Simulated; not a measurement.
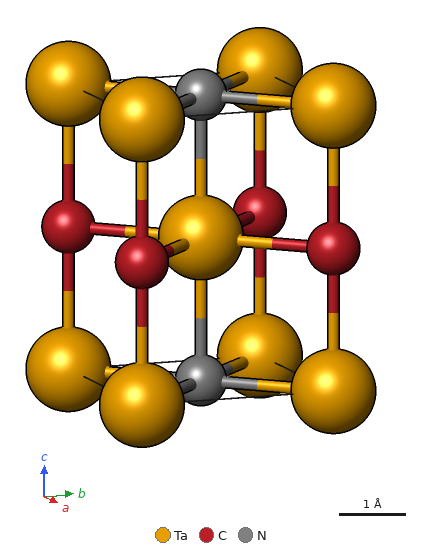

The starting point is a symmetric starting cell of Ta$_{2}$CN. Style: ball-and-stick. Shown: the cell of the calculation, slightly off an axis.

The calculation used DFT PBE, scalar-relativistic, plane waves, PAW. (plane-wave cutoff 420 eV; k-point mesh 14 × 14 × 10; occupations gaussian; smearing width 0.1 eV; no spin polarisation)

The variant: The cell is strained by −1.8 % along c and +7.2 % across it (volume +13.0 %), the atoms keeping their fractional coordinates. No relaxation follows. The starting cell wasn't computed here and needn't be at equilibrium, so the pressure needn't be due to the change alone.

Question: What is the effect?

Answer: The pressure is −27.2 GPa (not all of it need come from the change, since the unchanged cell can be under pressure at this level too). The principal stresses (compression positive) are −7.4 GPa along c and −37.1 GPa across it. All forces vanish by symmetry. Near-neighbour distances before and after: C–Ta 2.226 → 2.190 to 2.386 Å, N–Ta 2.226 → 2.190 to 2.386 Å. The space group stays P4/mmm (No. 123).

Drawn alike, the variant:

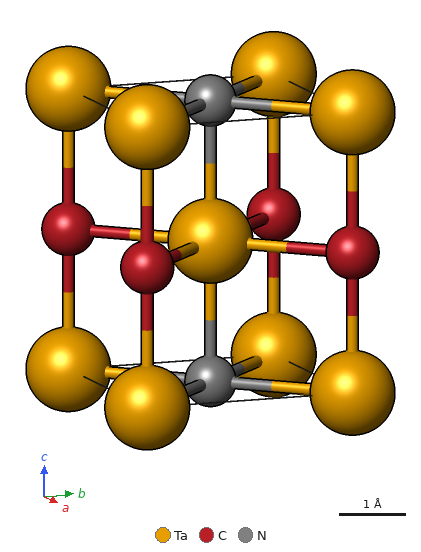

The PBE single point behind this (4 atoms in its input) needed 8.1 s (wall time) on one thread (processor not recorded). The command was `dft run input.yaml --threads 1 --pin off --max-ram 1331MiB --backend cpu --events-out ev --progress --plain --runs-dir out`. The program was a development build.
